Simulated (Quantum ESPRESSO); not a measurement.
**A series of single points on NbW**

System: NbW (Cmmm, 2 atoms in the cell).
Method: Kohn-Sham DFT of a periodic cell, r2SCAN, SG15 PBE 1.2, no spin polarisation (Quantum ESPRESSO 7.5).

The 7 runs differ only in the geometry, by an even scaling of the cell at fixed fractional positions. The structure derives from a Materials Project entry.

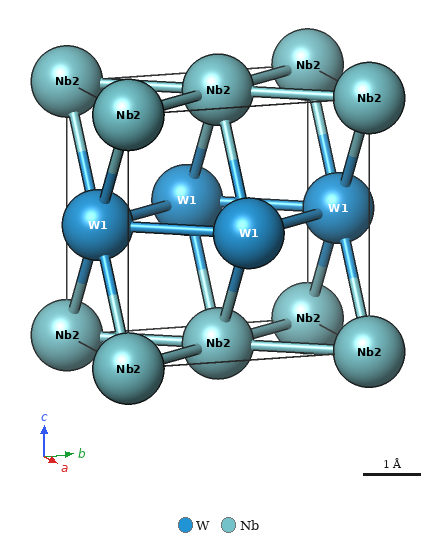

Figure 1. The structure of run 4 (ball-and-stick view of the cell 2 times as large as that of the calculation, set on its symmetry axes, seen slightly off an axis; atoms are numbered from 1 in the order of the input). An atom can appear more than once, as a periodic image.

## Input of run 4
```
&CONTROL
  calculation = 'scf'
  prefix = 'pwscf'
  outdir = './tmp'
  pseudo_dir = './pseudo'
  tstress = .true.
  disk_io = 'nowf'
/
&SYSTEM
  ibrav = 0
  nat = 2
  ntyp = 2
  ecutwfc = 75
  nbnd = 29
  input_dft = 'r2scan'
  occupations = 'smearing'
  smearing = 'fd'
  degauss = 0.00367493
  nosym = .true.
  nr1 = 32
  nr2 = 32
  nr3 = 60
/
&ELECTRONS
  conv_thr = 1d-08
  electron_maxstep = 120
  mixing_beta = 0.5
/
ATOMIC_SPECIES
W    183.8400 W_ONCV_PBE-1.2.upf
Nb    92.9064 Nb_ONCV_PBE-1.2.upf
CELL_PARAMETERS angstrom
   1.6174292500   -2.2736268592    0.0000000000
   1.6174292500    2.2736268592    0.0000000000
   0.0000000000    0.0000000000    4.5984946638
ATOMIC_POSITIONS crystal
W      0.5000000000    0.5000000000    0.5000000000
Nb     0.0000000000    0.0000000000    0.0000000000
K_POINTS automatic
6 6 3 0 0 0
```

Command:
```bash
OMP_NUM_THREADS=1 mpirun -n 2 pw.x -nk 2 -in pw.in > pw.out
```

Run 3 differs from it as follows:
```diff
-   1.6174292500   -2.2736268592    0.0000000000
-   1.6174292500    2.2736268592    0.0000000000
-   0.0000000000    0.0000000000    4.5984946638
+   1.6065736930   -2.2583671588    0.0000000000
+   1.6065736930    2.2583671588    0.0000000000
+   0.0000000000    0.0000000000    4.5676313536
```

## Results, with one run withheld

| run | volume per atom (Å³) | free energy per atom, from the lowest run given (meV) | pressure (GPa) |
| --- | --- | --- | --- |
| 1 | 15.896 | 11.51 | 7.87 |
| 2 | 16.234 | 0.00 | 2.41 |
| 3 | 16.572 | ? | ? |
| 4 | 16.911 | 9.03 | −7.08 |
| 5 | 17.249 | 27.59 | −11.12 |
| 6 | 17.587 | 54.23 | −14.72 |
| 7 | 17.925 | 88.16 | −18.03 |

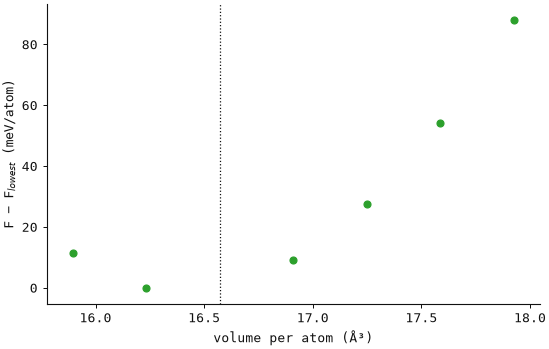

Figure 2. Free energy per atom of the runs given; the dotted line marks run 3.

What should run 3 give?

A cubic polynomial in V^(−2/3) (the Birch–Murnaghan form), fitted to the 6 runs given, misses them by at most 0.03 meV per atom. With x = V^(−2/3) − 0.15160 Å⁻², it reads F = 10.372 − 7433.4 x + 1.1559e+06 x² + 1.4732e+05 x³ (meV per atom). At run 3 it gives −0.49 meV per atom, and the run itself gives −0.51. The slope of the fit gives a pressure −dF/dV of −2.22 GPa there, and the run prints −2.57 GPa. The two needn't agree exactly: the fit is approximate, and the printed stress is taken on a finite basis. The fit has its minimum at 16.417 Å³ per atom, where V d²F/dV² gives 241 GPa. Cell shape and fractional positions are held, so this is the stiffness under even scaling; the relaxed bulk modulus wasn't computed.

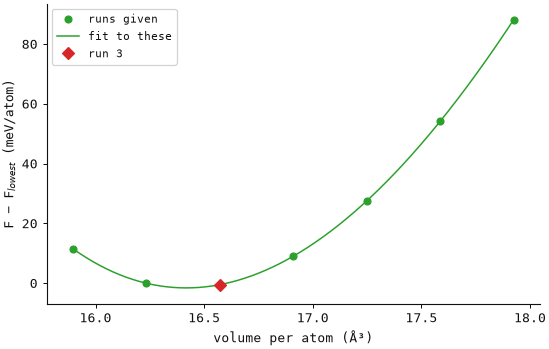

Figure 3. The fit and the withheld run.

## Some lines of the output (run 3)
```
[...]
     total energy              =    -656.96217333 Ry
     total energy              =    -656.96136535 Ry
     total energy              =    -656.96118758 Ry
     total energy              =    -656.96115411 Ry
     total energy              =    -656.96120047 Ry
     total energy              =    -656.96120394 Ry
     total energy              =    -656.96120423 Ry
     total energy              =    -656.96120419 Ry
     total energy              =    -656.96120422 Ry
     the Fermi energy is    26.1803 ev
!    total energy              =    -656.96120422 Ry
     The total energy is F=E-TS. E is the sum of the following terms:
     Computing stress (Cartesian axis) and pressure
          total   stress  (Ry/bohr**3)                   (kbar)     P=      -25.70
```

Notes: Further notes kept with the run: potentials made for another functional. Points of doubt noted for this run: coarse mesh; potentials made for another functional. Spin–orbit coupling is left out, which matters for W.

Time and hardware: 7 timed runs behind this (r2SCAN single point; inputs of 2 atoms) took 1.9 to 2.6 min of wall time each (median 2.3 min), on 2 MPI ranks of Intel Xeon Platinum 8488C (Sapphire Rapids). The hosts were shared with other jobs.
